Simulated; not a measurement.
**Geometry relaxation of C₄HSi₄ (part 5 of 5)**

Continued. System: C₄HSi₄ (slab, 9 atoms in the cell). Method: DFT PBEsol, scalar-relativistic, plane waves, PAW, spin-polarised; cutoff 420 eV, 9×9×1 k-mesh, Gaussian smearing of 0.05 eV, collinear spins. The structure derives from an entry of the Crystallography Open Database. The input holds or restrains some coordinates. It belongs to a series of runs on one base structure; here: H put over a C atom of a lower plane.

Geometry of the input (Å; fractional positions):
```
3.0806  0.0000  0.0000
0.0000  3.0806  0.0000
0.0000  0.0000  26.6241
C  0.0000  0.5000  0.3193
Si 0.5000  0.5000  0.3602
C  0.5000  0.0000  0.4011
Si 0.0000  0.0000  0.4420
C  0.0000  0.5000  0.4831
Si 0.5000  0.5000  0.5238
C  0.5000  0.0000  0.5646
Si 0.0000  0.0000  0.6062
H  0.5000  0.0000  0.6055
```

**Output, continued**
```
  k-point 24 ↓: bands = ["-14.5116", "-11.9194", "-11.4800", "-9.8541", "-9.3044", "-8.7003", "-8.2457", "-7.7198", "-7.3829", "-6.0042", "-5.6140", "-5.1418", "-4.7539", "-4.1064", "-2.1277", "-1.8872", "-1.4388", "-1.3045", "0.0892", "2.0394", "2.2416", "2.8179", "3.8626", "4.3622", "5.0709", "5.5513"]
--- Relaxed structure (10 steps of the walk, 8 accepted, 0 SCFs on fresh bases) ---
  F+E_penalty+E_count = -3482.01489785 eV   max|allowed force component| = 1.475e-2 eV/Å
  atoms:
    - { symbol: C, position: [0.0, 0.5, 0.3192590629] }
    - { symbol: Si, position: [0.5, 0.5, 0.3601679335] }
    - { symbol: C, position: [0.5, 0.0, 0.40107680419999997] }
    - { symbol: Si, position: [0.0, 0.0, 0.4419856749] }
    - { symbol: C, position: [0.0, 0.5, 0.4835985656475242] }
    - { symbol: Si, position: [0.5, 0.5, 0.523893878805751] }
    - { symbol: C, position: [0.5, 0.0, 0.5627531296504957] }
    - { symbol: Si, position: [0.0, 0.0, 0.619890187496063] }
    - { symbol: H, position: [0.5, 0.0, 0.6049115723582166] }
--- Löwdin populations: 9 sites ---
  site symbol       q [e]    m [muB]
     0      C      4.4280    -0.7238
     1     Si      2.9979     0.0188
     2      C      4.9414    -0.0746
     3     Si      2.9691    -0.0093
     4      C      4.9576    -0.0062
     5     Si      2.9477    -0.0002
     6      C      4.7594     0.0012
     7     Si      3.7345     0.0004
     8      H      0.8631     0.0001
  spilling = 0.012158 (of n_electrons = 33.000000)
```

**File populations.tsv**
```
# site	symbol	l	j	q_up	q_dn
# orbitals = lowdin
# n_electrons = 33.000000
# spilling = 0.012158
0	C	0_2S	-	0.661202	0.760213
0	C	1_2P	-	1.190898	1.815671
1	Si	0_3S	-	0.458824	0.454629
1	Si	1_3P	-	1.049502	1.034913
2	C	0_2S	-	0.584417	0.593008
2	C	1_2P	-	1.849024	1.914993
3	Si	0_3S	-	0.456050	0.458899
3	Si	1_3P	-	1.023878	1.030299
4	C	0_2S	-	0.581428	0.580862
4	C	1_2P	-	1.894258	1.901060
5	Si	0_3S	-	0.449489	0.449760
5	Si	1_3P	-	1.024262	1.024233
6	C	0_2S	-	0.586988	0.586023
6	C	1_2P	-	1.793345	1.793093
7	Si	0_3S	-	0.763172	0.764060
7	Si	1_3P	-	1.104296	1.102959
8	H	0_1S	-	0.431574	0.431516
```

**Trajectory as extended XYZ (Å, eV, eV/Å), 10 frames, from step=1 to step=10**
```
9
Lattice="3.0806 0.0000 0.0000 0.0000 3.0806 0.0000 0.0000 0.0000 26.6241" Properties=species:S:1:pos:R:3:forces:R:3 step=1 energy=-3481.60292
C     0.0000    1.5403    8.5000    0.0000   0.0000   2.1277
Si    1.5403    1.5403    9.5892    0.0000   0.0000  -2.4880
C     1.5403    0.0000   10.6783    0.0000   0.0000   0.8351
Si    0.0000    0.0000   11.7675    0.0000   0.0000  -0.7416
C     0.0000    1.5403   12.8618    0.0000   0.0000   0.7830
Si    1.5403    1.5403   13.9470    0.0000   0.0000  -0.5169
C     1.5403    0.0000   15.0307    0.0000   0.0000  -3.8975
Si    0.0000    0.0000   16.1396    0.0000   0.0000   1.8913
H     1.5403    0.0000   16.1196    0.0000   0.0000   2.0068
9
Lattice="3.0806 0.0000 0.0000 0.0000 3.0806 0.0000 0.0000 0.0000 26.6241" Properties=species:S:1:pos:R:3:forces:R:3 step=2 energy=-3481.77919
C     0.0000    1.5403    8.5000    0.0000   0.0000   2.1244
Si    1.5403    1.5403    9.5892    0.0000   0.0000  -2.4823
C     1.5403    0.0000   10.6783    0.0000   0.0000   0.8195
Si    0.0000    0.0000   11.7675    0.0000   0.0000  -0.5969
C     0.0000    1.5403   12.8720    0.0000   0.0000   0.3018
Si    1.5403    1.5403   13.9378    0.0000   0.0000  -0.1006
C     1.5403    0.0000   15.0197    0.0000   0.0000  -2.3924
Si    0.0000    0.0000   16.1914    0.0000   0.0000   1.3309
H     1.5403    0.0000   16.1544    0.0000   0.0000   0.9959
9
Lattice="3.0806 0.0000 0.0000 0.0000 3.0806 0.0000 0.0000 0.0000 26.6241" Properties=species:S:1:pos:R:3:forces:R:3 step=3 energy=-3481.93165
C     0.0000    1.5403    8.5000    0.0000   0.0000   2.0974
Si    1.5403    1.5403    9.5892    0.0000   0.0000  -2.4206
C     1.5403    0.0000   10.6783    0.0000   0.0000   0.7076
Si    0.0000    0.0000   11.7675    0.0000   0.0000  -0.3308
C     0.0000    1.5403   12.8784    0.0000   0.0000   0.0634
Si    1.5403    1.5403   13.9502    0.0000   0.0000  -0.0733
C     1.5403    0.0000   15.0101    0.0000   0.0000  -0.2502
Si    0.0000    0.0000   16.3223    0.0000   0.0000   0.4429
H     1.5403    0.0000   16.2161    0.0000   0.0000  -0.2365
9
Lattice="3.0806 0.0000 0.0000 0.0000 3.0806 0.0000 0.0000 0.0000 26.6241" Properties=species:S:1:pos:R:3:forces:R:3 step=4 energy=-3481.95506
C     0.0000    1.5403    8.5000    0.0000   0.0000   2.0920
Si    1.5403    1.5403    9.5892    0.0000   0.0000  -2.4120
C     1.5403    0.0000   10.6783    0.0000   0.0000   0.6980
Si    0.0000    0.0000   11.7675    0.0000   0.0000  -0.3550
C     0.0000    1.5403   12.8767    0.0000   0.0000   0.0237
Si    1.5403    1.5403   13.9467    0.0000   0.0000   0.0312
C     1.5403    0.0000   15.0026    0.0000   0.0000   0.0602
Si    0.0000    0.0000   16.3695    0.0000   0.0000   0.3185
H     1.5403    0.0000   16.2010    0.0000   0.0000  -0.4568
9
Lattice="3.0806 0.0000 0.0000 0.0000 3.0806 0.0000 0.0000 0.0000 26.6241" Properties=species:S:1:pos:R:3:forces:R:3 step=5 energy=-3482.01040
C     0.0000    1.5403    8.5000    0.0000   0.0000   2.0783
Si    1.5403    1.5403    9.5892    0.0000   0.0000  -2.3915
C     1.5403    0.0000   10.6783    0.0000   0.0000   0.6636
Si    0.0000    0.0000   11.7675    0.0000   0.0000  -0.2794
C     0.0000    1.5403   12.8805    0.0000   0.0000  -0.2190
Si    1.5403    1.5403   13.9473    0.0000   0.0000   0.0968
C     1.5403    0.0000   14.9742    0.0000   0.0000   0.1068
Si    0.0000    0.0000   16.5650    0.0000   0.0000  -0.0777
H     1.5403    0.0000   16.0907    0.0000   0.0000   0.0217
9
Lattice="3.0806 0.0000 0.0000 0.0000 3.0806 0.0000 0.0000 0.0000 26.6241" Properties=species:S:1:pos:R:3:forces:R:3 step=6 energy=-3482.01228
C     0.0000    1.5403    8.5000    0.0000   0.0000   2.0766
Si    1.5403    1.5403    9.5892    0.0000   0.0000  -2.3854
C     1.5403    0.0000   10.6783    0.0000   0.0000   0.6465
Si    0.0000    0.0000   11.7675    0.0000   0.0000  -0.4103
C     0.0000    1.5403   12.8686    0.0000   0.0000   0.1605
Si    1.5403    1.5403   13.9513    0.0000   0.0000  -0.1574
C     1.5403    0.0000   14.9775    0.0000   0.0000   0.0886
Si    0.0000    0.0000   16.5440    0.0000   0.0000  -0.0391
H     1.5403    0.0000   16.0953    0.0000   0.0000   0.0203
9
Lattice="3.0806 0.0000 0.0000 0.0000 3.0806 0.0000 0.0000 0.0000 26.6241" Properties=species:S:1:pos:R:3:forces:R:3 step=7 energy=-3482.00870 accepted=F
C     0.0000    1.5403    8.5000    0.0000   0.0000   2.0963
Si    1.5403    1.5403    9.5892    0.0000   0.0000  -2.4166
C     1.5403    0.0000   10.6783    0.0000   0.0000   0.7073
Si    0.0000    0.0000   11.7675    0.0000   0.0000  -0.3387
C     0.0000    1.5403   12.8800    0.0000   0.0000  -0.0920
Si    1.5403    1.5403   13.9481    0.0000   0.0000   0.0406
C     1.5403    0.0000   14.9890    0.0000   0.0000   0.0800
Si    0.0000    0.0000   16.4624    0.0000   0.0000   0.1581
H     1.5403    0.0000   16.1292    0.0000   0.0000  -0.2351
9
Lattice="3.0806 0.0000 0.0000 0.0000 3.0806 0.0000 0.0000 0.0000 26.6241" Properties=species:S:1:pos:R:3:forces:R:3 step=8 energy=-3482.01443
C     0.0000    1.5403    8.5000    0.0000   0.0000   2.0874
Si    1.5403    1.5403    9.5892    0.0000   0.0000  -2.4013
C     1.5403    0.0000   10.6783    0.0000   0.0000   0.6810
Si    0.0000    0.0000   11.7675    0.0000   0.0000  -0.3692
C     0.0000    1.5403   12.8751    0.0000   0.0000   0.0149
Si    1.5403    1.5403   13.9493    0.0000   0.0000   0.0126
C     1.5403    0.0000   14.9839    0.0000   0.0000  -0.0215
Si    0.0000    0.0000   16.5217    0.0000   0.0000  -0.0414
H     1.5403    0.0000   16.1028    0.0000   0.0000   0.0374
9
Lattice="3.0806 0.0000 0.0000 0.0000 3.0806 0.0000 0.0000 0.0000 26.6241" Properties=species:S:1:pos:R:3:forces:R:3 step=9 energy=-3482.01208 accepted=F
C     0.0000    1.5403    8.5000    0.0000   0.0000   2.0956
Si    1.5403    1.5403    9.5892    0.0000   0.0000  -2.4148
C     1.5403    0.0000   10.6783    0.0000   0.0000   0.7037
Si    0.0000    0.0000   11.7675    0.0000   0.0000  -0.3556
C     0.0000    1.5403   12.8794    0.0000   0.0000  -0.1386
Si    1.5403    1.5403   13.9445    0.0000   0.0000   0.0327
C     1.5403    0.0000   14.9803    0.0000   0.0000  -0.0478
Si    0.0000    0.0000   16.4668    0.0000   0.0000   0.1410
H     1.5403    0.0000   16.1063    0.0000   0.0000  -0.0163
9
Lattice="3.0806 0.0000 0.0000 0.0000 3.0806 0.0000 0.0000 0.0000 26.6241" Properties=species:S:1:pos:R:3:forces:R:3 step=10 energy=-3482.01490
C     0.0000    1.5403    8.5000    0.0000   0.0000   2.0903
Si    1.5403    1.5403    9.5892    0.0000   0.0000  -2.4045
C     1.5403    0.0000   10.6783    0.0000   0.0000   0.6854
Si    0.0000    0.0000   11.7675    0.0000   0.0000  -0.3729
C     0.0000    1.5403   12.8754    0.0000   0.0000   0.0021
Si    1.5403    1.5403   13.9482    0.0000   0.0000  -0.0052
C     1.5403    0.0000   14.9828    0.0000   0.0000   0.0147
Si    0.0000    0.0000   16.5040    0.0000   0.0000  -0.0016
H     1.5403    0.0000   16.1053    0.0000   0.0000  -0.0083
```

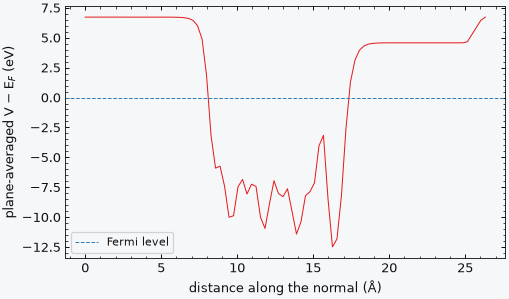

Figure 1. Plane average of the electrostatic potential energy of an electron across the cell, from the Fermi level. The vacuum level lies 4.57 eV above the Fermi level on the upper side and 6.72 eV on the lower.

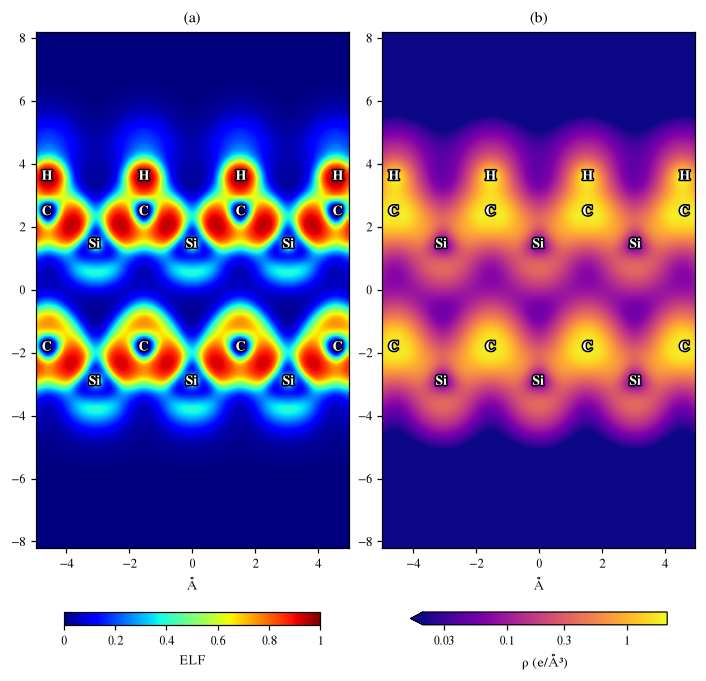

Figure 2. (a) ELF; (b) valence pseudo-density on the (100) plane of the calculation cell, a cut from vacuum to vacuum. Atoms in the plane: Si, C and H. Si–C (1.89 Å): ρ is about 0.86 e/Å³ halfway; the ELF peaks at about 0.95 between the atoms, as expected for localised, shared-pair bonding. The density dies away to nearly zero in the vacuum. The plotted fields are those of the smooth pseudo-waves, so they aren't physical inside the PAW spheres.

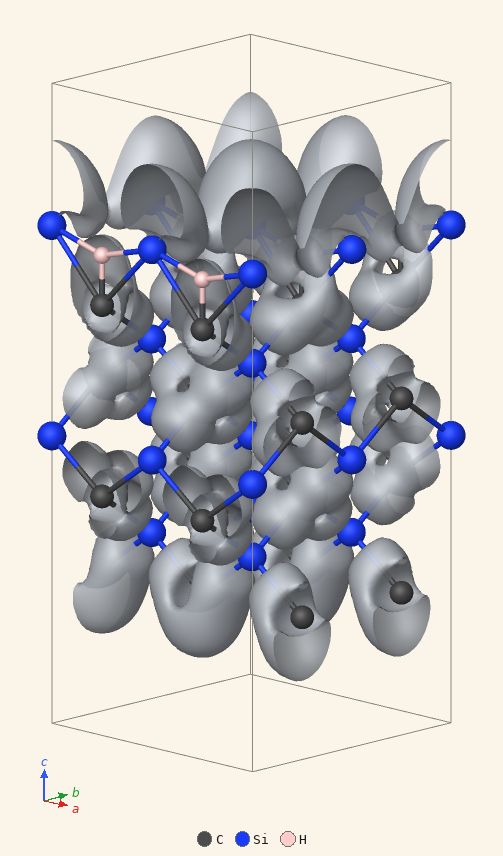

Figure 3. Isosurface of the ELF at 0.7 (grey), seen at an oblique angle. Core shells and regions of very low density are left out. Sticks mark near contacts. Profiles from the grid: C–H (1.12 Å): the ELF climbs to about 0.95 towards the hydrogen (a covalent bond by its length). Si–H (1.59 Å): the ELF climbs to about 0.95 towards the hydrogen.

**Summary**

| quantity | value |
| --- | --- |
| outcome | converged under the restraints of the input |
| electrons treated | 33 |
| free energy | −3482.0149 eV |
| work function, top face | 4.57 eV |
| work function, bottom face | 6.72 eV |
| Fermi energy | −0.250 eV |
| gap on the k-point mesh | none (metallic) |
| net moment of the cell | −0.80 μB |
| integrated absolute moment | 0.84 μB |
| final volume | 252.67 Å³ |
| work function (upper face) | 4.57 eV |
| largest force (length of the vector) at the end, held atoms and coordinates included | 2.404 eV/Å |
| hardware | 2 threads of Intel Xeon (Granite Rapids), 32 GiB of memory available, shared host |
| wall time | 5.5 min (CPU time 10 min) |
| peak memory | 0.96 GiB |

**Notes**

The electronic state found may not be the lowest one. Notes on the run: the exchange-correlation potential is rough where the density is thin.
